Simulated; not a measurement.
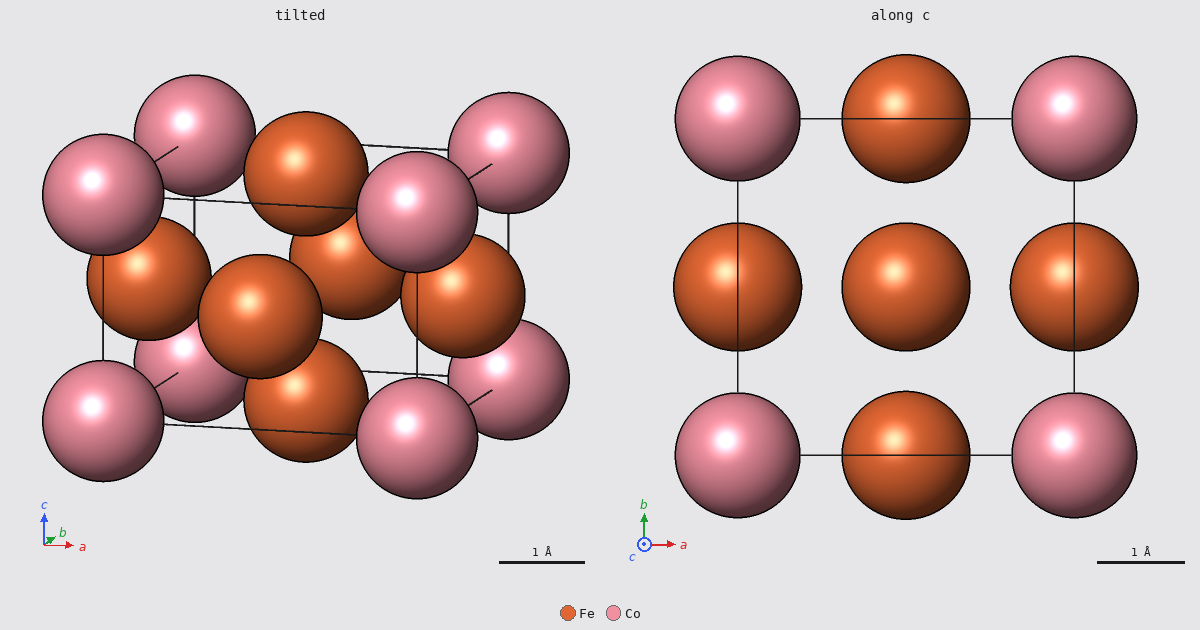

A spheres-only rendering, viewed slightly off an axis and along the c axis. Thin lines show the conventional unit cell, with boundary atoms drawn in all their periodic places. Cell: a = 3.885 Å, b = 3.885 Å, c = 2.736 Å, α = 90.00°, β = 90.00°, γ = 90.00°.

In words:

Chemical formula Fe$_{3}$Co. It belongs to space group P4/mmm (No. 123) and has a primitive tetragonal lattice. One cell contains 3 Fe, 1 Co, 4 atoms in all. The neighbours of Co are eight Fe in a cubic arrangement at about 2.4 Å. Fe takes two kinds of site: 1c with eight Fe in a cubic arrangement at about 2.4 Å; 2e with four Fe and four Co in a cubic arrangement (about 2.4 Å to Fe, 2.4 Å to Co). Some metal-metal contacts may not be counted.

It goes back to a structure listed in the Materials Project. It was relaxed at fixed volume with DFT PBEsol, scalar-relativistic, plane waves, PAW.

At this level of theory the cell isn't at rest (compressed, at 16 GPa), so its distances can differ from those at equilibrium, the more so the softer the solid.

Time and hardware: a run of the PBEsol fixed-volume relaxation behind this (4 atoms in its input) needed 2 min of wall time on one thread of virtual AMD Turin (Zen 5), with a peak memory of 0.85 GiB. The host was shared, and the program was a development build.
